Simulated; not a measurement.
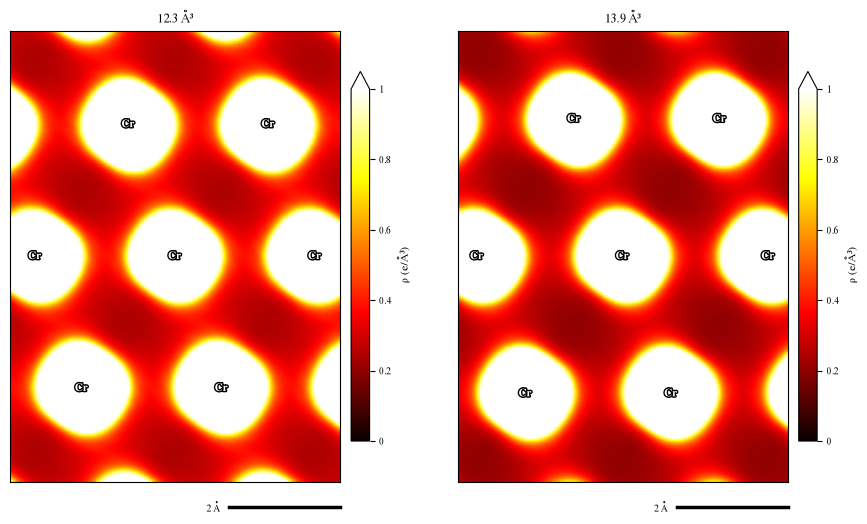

Cr. The valence charge density (pseudo) of cells scaled evenly to different volumes (given per atom above each panel), on the (010) plane of each (indices in the axes of the cell below), at one length scale and on one colour scale.

A structure from a database of computed crystals, not necessarily the ambient phase; the program warned that a starting moment wasn't kept; spin-polarised.

The calculation used Kohn-Sham DFT of a periodic cell, BHLYP, built-in PAW.

In a PAW calculation such maps are meaningful between the atoms, not at the nuclei.

The largest cell:

```
Cr
1.0
    -1.51356    1.51356    1.51356
     1.51356   -1.51356    1.51356
     1.51356    1.51356   -1.51356
Cr
1
Direct
  0.00000 0.00000 0.00000
```

| volume (Å³/atom) | Cr–Cr contact in the plane (Å) | ρ at its midpoint (e/Å³) | pressure (GPa) | 
| --- | --- | --- | --- |
| 12.30 | 2.519 | 0.389 | −21.7 | 
| 12.56 | 2.536 | ? | ? | 
| 13.87 | 2.622 | 0.323 | −37.9 | 

Question: Estimate the missing row, and compare with the calculation.

Answer: Over the known rows ln ρ falls by 1.81 per Å of Cr–Cr distance (the line through the two), which gives 0.377 e/Å³ at 2.536 Å; the calculation gives 0.378 e/Å³. For the pressure, a straight line in volume between the neighbouring rows gives −24.4 GPa; the calculation gives −25.4, lower because pressure rises ever faster on compression.

Run times: 3 timed runs behind this (BHLYP single point) needed 13 to 17 s of wall time each, on 2 threads of Arm Neoverse V2. Launch command: `dft run input.yaml --threads 2 --pin off --max-ram 5632MiB --backend cpu --events-out ev --progress --plain --runs-dir out`. The hosts were shared, so the times are rough. The program was a development build.
